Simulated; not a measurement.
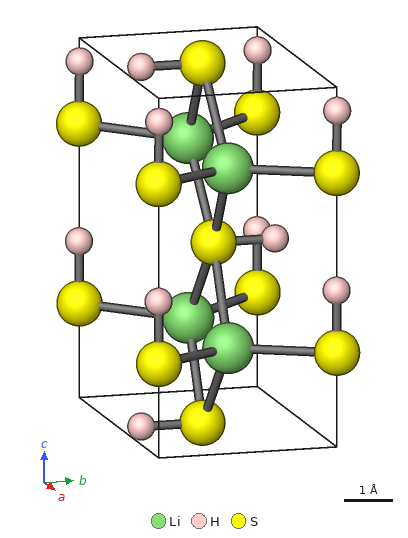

Structure drawing (ball-and-stick), viewed slightly off an axis. The edges of the conventional unit cell are marked.

Treated as bonds: H–S up to 1.66 Å, Li–S up to 3.03 Å (cut-off distances).

> Read off the composition.

LiHS. The cell holds 4 Li, 4 H, 4 S, counting shared atoms by their share.

> Which Bravais lattice does it have?

Primitive orthorhombic.

> Which space group does it belong to?

Pmc2_1 (No. 26), with Li on 4c, H on 2a, H on 2b, S on 2b and S on 2a.

> What lies around Li?

Each Li has four S in a distorted tetrahedral arrangement at about 2.5 Å.

> Describe the connectivity.

With all bonds counted the structure is a three-dimensional framework. Leaving out the bonds to Li, what remains is separate HS groups.

Source of the structure: a structure as deposited in the Crystallography Open Database. The atoms were relaxed in a fixed cell with the program, DFT, PBE, plane-wave PAW, scalar-relativistic, frozen cores.

Cost: the run behind this (12 atoms in its input) took 22 s (wall time) on one thread of Intel Xeon 6975P-C (Granite Rapids), with a peak memory of 0.56 GiB. The host was shared, and the program was a development build.
